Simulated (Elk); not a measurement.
**Run report: InSe, band-structure calculation**

InSe (R3m, 4 atoms in the cell), computed with DFT, PBE, all-electron APW+lo, Dirac cores, scalar-relativistic bands, no spin polarisation (Elk 11.2.3 (patched build)).

The structure derives from an entry of the Crystallography Open Database. Its volume is 1.04 times that of the source entry. It belongs to a series of runs on one base structure; here: volume scaled by 1.04.

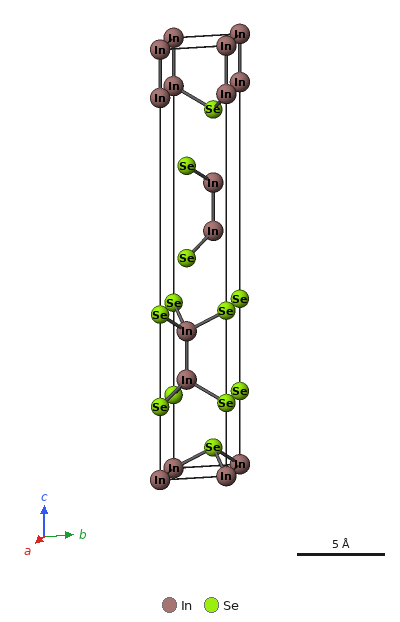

Fig. 1: The structure (ball-and-stick view of the cell 3 times as large as that of the calculation, set on its symmetry axes, seen slightly off an axis). Near neighbours in the crystal (not all of them lie inside the picture): In has 1 In at 2.84 Å and 3 Se at 2.67 Å; Se has 3 In at 2.67 Å.

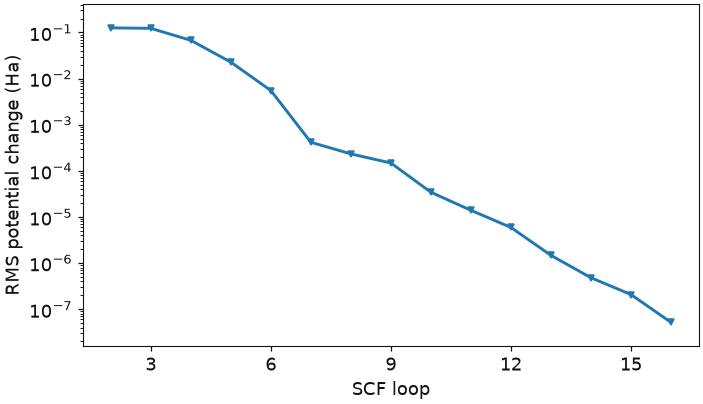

Fig. 2: Convergence of the self-consistent field: RMS potential change against the SCF loop. The residual falls at every step.

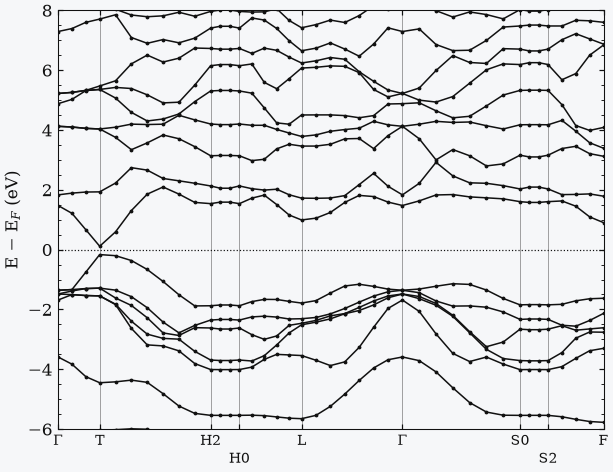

Fig. 3: Band structure along Γ–T–H2–H0–L–Γ–S0–S2–F, with energies from the Fermi level.

The input that produced these results follows, with the program's output.

## Input file (elk.in)
```
tasks
  0
  110
  115
  21

xctype
  20

rgkmax
  8.0

gmaxvr
  16.0

lmaxapw
  10

lmaxo
  7

lmaxi
  3

nrmtscf
  2.0

nempty
  8

epspot
  1e-06

epsengy
  1e-05

maxscl
  120

hmaxvr
  6.0

lradstp
  4

swidth
  0.001

tforce
  .true.

sppath
  './'

avec
  3.82918691809 2.21078209797 15.92304476716
  -3.82918691809 2.21078209797 15.92304476716
  0.00000000000 -4.42156419595 15.92304476716

atoms
  2
  'In.in'
  2
  0.000000000000 0.000000000000 0.000000000000   0.000 0.000 0.000
  0.112200000000 0.112200000000 0.112200000000   0.000 0.000 0.000
  'Se.in'
  2
  0.615500000000 0.615500000000 0.615500000000   0.000 0.000 0.000
  0.830000000000 0.830000000000 0.830000000000   0.000 0.000 0.000

ngridk
  7 7 7

plot1d
  9 40
  0.0000000000 0.0000000000 0.0000000000
  -0.5000000000 -0.5000000000 -0.5000000000
  -0.5000000000 -0.1795180059 -0.8204819941
  -0.1795180059 0.1795180059 -0.5000000000
  0.0000000000 -0.0000000000 -0.5000000000
  0.0000000000 0.0000000000 0.0000000000
  0.0000000000 0.3397590029 -0.3397590029
  -0.3397590029 -0.0000000000 -0.6602409971
  -0.5000000000 -0.0000000000 -0.5000000000
```

Run as:
```bash
OMP_NUM_THREADS=1 elk
```

## Standard output
```
┌─────────────────────────────────┐
│ Elk code version 11.2.3 started │
└─────────────────────────────────┘

┌──────────────────┐
│ Current task : 0 │
└──────────────────┘

Warning(gndstate): core states of species 1 leak from the muffin-tin :   0.4190806927E-03

Warning(gndstate): core states of species 2 leak from the muffin-tin :   0.2151539228E-03

Warning(gndstate): forces or DFT+U at lmaxo under 8 : 7
 silicon's forces are 2 per cent off at 6: type lmaxo 8 and lmaxapw 10

Warning(gndstate): forces can be off the total's slope: 2 to 8 per cent in diamond at rgkmax 7
 and under, 4e-4 Ha/bohr in iron by PBE: check them with a larger rgkmax

┌────────────────────┐
│ Current task : 110 │
└────────────────────┘

Info(mossbauer):
 Mossbauer parameters written to MOSSBAUER.OUT

┌────────────────────┐
│ Current task : 115 │
└────────────────────┘

Info(writeefg): electric field gradient written to EFG.OUT

┌───────────────────┐
│ Current task : 21 │
└───────────────────┘

Info(bandstr):
 Band structure plot written to BAND_Sss_Aaaaa.OUT
 for all species and atoms

 Columns in the file are :
  distance, eigenvalue, total atomic character, l character (l = 0...3)

 Fermi energy is at zero in plot

 Vertex location lines written to BANDLINES.OUT

┌──────────────────┐
│ Elk code stopped │
└──────────────────┘
```

## INFO.OUT (set-up, first and last loops)
```
┌─────────────────────────┐
│ Elk code version 11.2.3 │
└─────────────────────────┘

All units are atomic (Hartree, Bohr, etc.)

┌─────────────────────────────────────────────────┐
│ Ground-state run starting from atomic densities │
└─────────────────────────────────────────────────┘

Lattice vectors :
   3.829186918       2.210782098       15.92304477
  -3.829186918       2.210782098       15.92304477
   0.000000000      -4.421564196       15.92304477

Reciprocal lattice vectors :
  0.8204333507      0.4736774159      0.1315323252
 -0.8204333507      0.4736774159      0.1315323252
 -0.8902837165E-17 -0.9473548317      0.1315323252

Unit cell volume      :    808.7790111
Brillouin zone volume :   0.3066971448

Muffin-tin inner radius fraction :   0.1000000000E-01

Nuclei treated as point charges

Species : 1 (In)
 parameters loaded from : In.in
 name : indium
 nuclear charge    :   -49.00000000
 electronic charge :    49.00000000
 atomic mass :    209300.4102
 muffin-tin radius :    2.390000000
 number of radial points in muffin-tin :   1197
 inner part over the whole radius :   0.9881329638E-02
 number on inner part of muffin-tin    :    865
 approximate nuclear radius :   0.8768807633E-04
 number of mesh points to nuclear radius :    463
 atomic positions (lattice), magnetic fields (Cartesian) :
  1 :   0.00000000  0.00000000  0.00000000    0.00000000  0.00000000  0.00000000
  2 :   0.11220000  0.11220000  0.11220000    0.00000000  0.00000000  0.00000000

Species : 2 (Se)
 parameters loaded from : Se.in
 name : selenium
 nuclear charge    :   -34.00000000
 electronic charge :    34.00000000
 atomic mass :    143935.2749
 muffin-tin radius :    2.200000000
 number of radial points in muffin-tin :    997
 inner part over the whole radius :   0.9401011621E-02
 number on inner part of muffin-tin    :    713
 approximate nuclear radius :   0.7785908700E-04
 number of mesh points to nuclear radius :    373
 atomic positions (lattice), magnetic fields (Cartesian) :
  1 :   0.61550000  0.61550000  0.61550000    0.00000000  0.00000000  0.00000000
  2 :   0.83000000  0.83000000  0.83000000    0.00000000  0.00000000  0.00000000

Total number of atoms per unit cell :    4
Total muffin-tin volume :    203.5745254
 ratio of muffin-tin to unit cell volume :   0.2517059946

Spin treatment :
 spin-unpolarised

Number of Bravais lattice symmetries :   12
Number of crystal symmetries         :    6
Crystal has no inversion symmetry
Complex Hermitian eigensolver will be used

k-point grid :      7     7     7
k-point offset :    0.000000000       0.000000000       0.000000000
k-point set is reduced with full crystal symmetry group
Total number of k-points :       84

Muffin-tin radius times maximum |G+k| :    8.000000000
 using average radius
Maximum |G+k| for APW functions       :    3.485838780
Maximum (1/2)|G+k|²                   :    6.075536000
Maximum |G| for potential and density :    16.00000000
Constant for pseudocharge density :   10
 order of it for each species :   17  17
 order of it for pair densities of each species (exact exchange by exxq0 0: 18) :   14  12
Radial integration step length :    4

G-vector grid sizes :     90    90    90
Number of G-vectors :    56061

Maximum angular momentum used for
 APW functions            :   10
 outer part of muffin-tin :    7
 inner part of muffin-tin :    3

Total nuclear charge    :   -166.0000000
Total core charge       :    96.00000000
Total valence charge    :    70.00000000
Total excess charge     :    0.000000000
Total electronic charge :    166.0000000

Effective Wigner radius, rₛ :    1.051665737

Number of empty states         :     32
Total number of valence states :     68
Total number of core states    :     96

Third-order local-orbitals added for an l without core states : T
Total number of local-orbitals :     74

Exchange-correlation functional :     20     0     0
 Perdew-Burke-Ernzerhof, Phys. Rev. Lett. 77, 3865 (1996)
 gradient requirement :    1
 generalised gradient approximation (GGA)

Smearing type :    3
 Fermi-Dirac
Smearing width :   0.1000000000E-02
Effective electronic temperature (K) :    315.7750248

Mixing type :    3
 Broyden mixing, J. Phys. A: Math. Gen. 17, L317 (1984)

Kohn-Sham potential initialised from atomic data

┌──────────────────────────────┐
│ Self-consistent loop started │
└──────────────────────────────┘

┌─────────────────┐
│ Loop number : 1 │
└─────────────────┘

Energies :
 Fermi                       :     0.55418411039188E-01
 sum of occupied eigenvalues :     -9920.7218468388
 electron kinetic            :      17337.200885776
 core electron kinetic       :      16501.987765398
 Coulomb                     :     -33469.092465209
 Coulomb potential           :     -26601.537087809
 nuclear-nuclear             :     -1604.7827168348
 electron-nuclear            :     -37155.587702901
 Hartree                     :      5291.2779545265
 Madelung                    :     -20168.323921304
 xc potential                :     -656.38564480603
 exchange                    :     -487.54520953644
 correlation                 :     -8.5935866514150
 electron entropic           :    -0.14823361502378E-09
 total energy                :     -16628.030375621

Charges :
 core                        :    96.00000000
 valence                     :    70.00000000
 interstitial                :    8.465521927
 muffin-tins (core leakage)
  species : 1 (In)
   atom 1                    :    46.74881639     (  0.4310864522E-03)
   atom 2                    :    46.74842182     (  0.4310949314E-03)
  species : 2 (Se)
   atom 1                    :    32.01808114     (  0.2148307488E-03)
   atom 2                    :    32.01915872     (  0.2148516089E-03)
 total in muffin-tins        :    157.5344781
 total calculated charge     :    165.9986067
 total charge                :    166.0000000
 error                       :   0.1393270496E-02

┌─────────────────┐
│ Loop number : 2 │
└─────────────────┘

Energies :
 Fermi                       :     0.56374061315387E-01
 sum of occupied eigenvalues :     -9920.6286028671
 electron kinetic            :      17336.958603041
 core electron kinetic       :      16501.807516514
 Coulomb                     :     -33469.110183454
 Coulomb potential           :     -26601.460425352
 nuclear-nuclear             :     -1604.7827168348
 electron-nuclear            :     -37155.696412044
 Hartree                     :      5291.3689454246
 Madelung                    :     -20168.379970778
 xc potential                :     -656.12678055609
 exchange                    :     -487.54531232359
 correlation                 :     -8.5936833941238
 electron entropic           :    -0.15750073710487E-09
 total energy                :     -16628.290576131

Charges :
 core                        :    96.00000000
 valence                     :    70.00000000
 interstitial                :    8.468197791
 muffin-tins (core leakage)
  species : 1 (In)
   atom 1                    :    46.75216612     (  0.4308216247E-03)
   atom 2                    :    46.75179437     (  0.4308303625E-03)
  species : 2 (Se)
   atom 1                    :    32.01338367     (  0.2148923417E-03)
   atom 2                    :    32.01445805     (  0.2149131720E-03)
 total in muffin-tins        :    157.5318022
 total calculated charge     :    165.9986075
 total charge                :    166.0000000
 error                       :   0.1392520277E-02

RMS change in Kohn-Sham potential (target) :   0.1258796554     (  0.1000000000E-05)
Absolute change in total energy (target)   :   0.2602005102     (  0.1000000000E-04)

[... loops left out ...]

┌──────────────────┐
│ Loop number : 16 │
└──────────────────┘

Energies :
 Fermi                       :     0.15451317926110
 sum of occupied eigenvalues :     -9906.7698938538
 electron kinetic            :      17338.210367065
 core electron kinetic       :      16500.864879218
 Coulomb                     :     -33469.114889015
 Coulomb potential           :     -26598.167939094
 nuclear-nuclear             :     -1604.7827168348
 electron-nuclear            :     -37158.660613477
 Hartree                     :      5294.3284412963
 Madelung                    :     -20170.030919468
 xc potential                :     -646.81232182518
 exchange                    :     -487.56379294452
 correlation                 :     -8.5967071514267
 electron entropic           :    -0.43734868335366E-08
 total energy                :     -16627.065022050

Charges :
 core                        :    96.00000000
 valence                     :    70.00000000
 interstitial                :    8.502190623
 muffin-tins (core leakage)
  species : 1 (In)
   atom 1                    :    46.87161725     (  0.4190421131E-03)
   atom 2                    :    46.87225818     (  0.4190806918E-03)
  species : 2 (Se)
   atom 1                    :    31.87677178     (  0.2151507123E-03)
   atom 2                    :    31.87716215     (  0.2151539152E-03)
 total in muffin-tins        :    157.4978094
 total calculated charge     :    165.9986690
 total charge                :    166.0000000
 error                       :   0.1330981334E-02

RMS change in Kohn-Sham potential (target) :   0.5208950399E-07 (  0.1000000000E-05)
Absolute change in total energy (target)   :   0.4087003617E-05 (  0.1000000000E-04)

Convergence targets achieved

┌──────────────────┐
│ Loop number : 17 │
└──────────────────┘

Energies :
 Fermi                       :     0.15451320133533
 sum of occupied eigenvalues :     -9906.7698895566
 electron kinetic            :      17338.210372301
 core electron kinetic       :      16500.864882091
 Coulomb                     :     -33469.114890520
 Coulomb potential           :     -26598.167941076
 nuclear-nuclear             :     -1604.7827168348
 electron-nuclear            :     -37158.660614413
 Hartree                     :      5294.3284407274
 Madelung                    :     -20170.030919982
 xc potential                :     -646.81232078124
 exchange                    :     -487.56379295794
 correlation                 :     -8.5967071518442
 electron entropic           :    -0.43734977641080E-08
 total energy                :     -16627.065018334

Charges :
 core                        :    96.00000000
 valence                     :    70.00000000
 interstitial                :    8.502190656
 muffin-tins (core leakage)
  species : 1 (In)
   atom 1                    :    46.87161724     (  0.4190421130E-03)
   atom 2                    :    46.87225814     (  0.4190806927E-03)
  species : 2 (Se)
   atom 1                    :    31.87677183     (  0.2151507129E-03)
   atom 2                    :    31.87716213     (  0.2151539228E-03)
 total in muffin-tins        :    157.4978093
 total calculated charge     :    165.9986690
 total charge                :    166.0000000
 error                       :   0.1330981352E-02

┌──────────────────────────────┐
│ Self-consistent loop stopped │
└──────────────────────────────┘

Warning : core states of species 1 leak from the muffin-tin :   0.4190806927E-03

Warning : core states of species 2 leak from the muffin-tin :   0.2151539228E-03

Warning : forces or DFT+U at lmaxo under 8 : 7

Wrote STATE.OUT

Warning : forces can be off the total's slope at a low rgkmax or by a GGA

[... forces left out ...]
```

## File EVALCORE.OUT
```
Species :    1 (In), atom :    1
 n =  1, l =  0, k =  1 :   -1019.027324
 n =  2, l =  0, k =  1 :   -152.2832282
 n =  2, l =  1, k =  1 :   -141.9894873
 n =  2, l =  1, k =  2 :   -134.2394398
 n =  3, l =  0, k =  1 :   -28.65475900
 n =  3, l =  1, k =  1 :   -24.50142730
 n =  3, l =  1, k =  2 :   -23.10144483
 n =  3, l =  2, k =  2 :   -15.75819569
 n =  3, l =  2, k =  3 :   -15.47135624
 n =  4, l =  0, k =  1 :   -4.091801881

Species :    1 (In), atom :    2
 n =  1, l =  0, k =  1 :   -1019.027327
 n =  2, l =  0, k =  1 :   -152.2832445
 n =  2, l =  1, k =  1 :   -141.9895021
 n =  2, l =  1, k =  2 :   -134.2394551
 n =  3, l =  0, k =  1 :   -28.65477629
 n =  3, l =  1, k =  1 :   -24.50144449
 n =  3, l =  1, k =  2 :   -23.10146211
 n =  3, l =  2, k =  2 :   -15.75821355
 n =  3, l =  2, k =  3 :   -15.47137412
 n =  4, l =  0, k =  1 :   -4.091820153

Species :    2 (Se), atom :    1
 n =  1, l =  0, k =  1 :   -459.0473262
 n =  2, l =  0, k =  1 :   -58.67948887
 n =  2, l =  1, k =  1 :   -52.60334296
 n =  2, l =  1, k =  2 :   -51.06864269
 n =  3, l =  0, k =  1 :   -7.485659401
 n =  3, l =  1, k =  1 :   -5.408005280
 n =  3, l =  1, k =  2 :   -5.192219483

Species :    2 (Se), atom :    2
 n =  1, l =  0, k =  1 :   -459.0474086
 n =  2, l =  0, k =  1 :   -58.67956524
 n =  2, l =  1, k =  1 :   -52.60341957
 n =  2, l =  1, k =  2 :   -51.06871924
 n =  3, l =  0, k =  1 :   -7.485740645
 n =  3, l =  1, k =  1 :   -5.408086342
 n =  3, l =  1, k =  2 :   -5.192300609
```

## File EFG.OUT
```
(electric field gradient tensor is in Cartesian coordinates)


Species :    1 (In), atom :    1

 EFG tensor :
 -0.5186899002     -0.5482187517E-16 -0.7027886542E-16
 -0.5482187517E-16 -0.5186899002      0.5524183816E-12
 -0.7027886542E-16  0.5524183816E-12   1.037379800
 trace :  -0.1332267630E-14
 eigenvalues :
 -0.5186899002     -0.5186899002       1.037379800


Species :    1 (In), atom :    2

 EFG tensor :
 -0.5202760002     -0.5968454501E-16 -0.2212118001E-15
 -0.5968454501E-16 -0.5202760002     -0.6371773324E-12
 -0.2212118001E-15 -0.6371773324E-12   1.040552000
 trace :  -0.7327471963E-14
 eigenvalues :
 -0.5202760002     -0.5202760002       1.040552000


Species :    2 (Se), atom :    1

 EFG tensor :
 -0.2981675669     -0.1610140776E-15 -0.1961320916E-15
 -0.1610140776E-15 -0.2981675669      0.1124285537E-11
 -0.1961320916E-15  0.1124285537E-11  0.5963351338
 trace :   0.6439293543E-14
 eigenvalues :
 -0.2981675669     -0.2981675669      0.5963351338


Species :    2 (Se), atom :    2

 EFG tensor :
 -0.3176341413     -0.2007113476E-15 -0.2131633796E-15
 -0.2007113476E-15 -0.3176341413     -0.1284426743E-11
 -0.2131633796E-15 -0.1284426743E-11  0.6352682825
 trace :  -0.1665334537E-14
 eigenvalues :
 -0.3176341413     -0.3176341413      0.6352682825
```

## Key numbers

- outcome: converged
- space group (tolerance 0.01 Å): R3m (160)
- total energy: −16627.065018 hartree
- Fermi energy: 0.154513 hartree
- hardware: 1 thread of Arm Neoverse V1, 24 GiB of memory available, shared host
- wall time: 15 min
- peak memory: 0.37 GiB

Warnings of the run: core states of species 1 leak from the muffin-tin; core states of species 2 leak from the muffin-tin; forces or DFT+U at lmaxo under 8 : 7 silicon's forces are 2 per cent off at 6: type lmaxo 8 and lmaxapw 10; forces can be off the total's slope: 2 to 8 per cent in diamond at rgkmax 7 and under, 4e-4 Ha/bohr in iron by PBE: check them with a larger rgkmax.
